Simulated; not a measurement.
The coordinates of a crystal:

```cif
data_structure
_symmetry_space_group_name_H-M 'P 1'
_symmetry_Int_Tables_number 1
_cell_length_a 2.8623
_cell_length_b 2.8623
_cell_length_c 3.8860
_cell_angle_alpha 90.000
_cell_angle_beta 90.000
_cell_angle_gamma 90.000
_cell_volume 31.84
loop_
_atom_site_label
_atom_site_type_symbol
_atom_site_fract_x
_atom_site_fract_y
_atom_site_fract_z
_atom_site_occupancy
Al1 Al 0.00000 0.00000 0.00000 1
Al2 Al 0.50000 0.50000 0.50000 1
```

### Characterise the structure given above.

The element is aluminium. It is body-centred tetragonal, space group I4/mmm (No. 139). The cell holds two atoms. Al is coordinated by twelve Al in a cuboctahedral arrangement at 2.81 to 2.86 Å. The bonds build a three-dimensional framework.

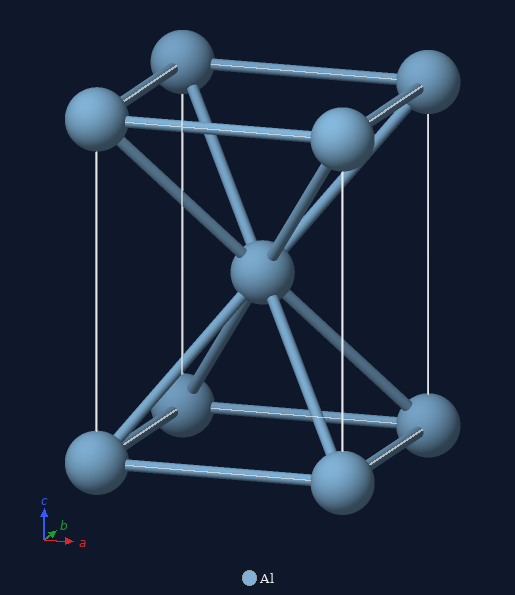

An orthographic ball-and-stick view of the structure, slightly off an axis. Atoms at the boundary of the conventional unit cell (the box) are drawn once for each face, edge or corner they touch. Colours: aluminium light blue.

Its origin is a structure as deposited in the Crystallography Open Database. The cell was then strained or its atoms displaced on purpose. It went into a calculation with the program.

The PBE single point behind this took 4 s of wall time on one thread of Arm Neoverse V1, with a peak memory of 0.34 GiB. Launch command: `dft run input.yaml --threads 1 --pin off --max-ram 2560MiB --backend cpu --events-out ev --progress --plain --runs-dir out`. The host was shared, so the time is rough. The program was a development build.
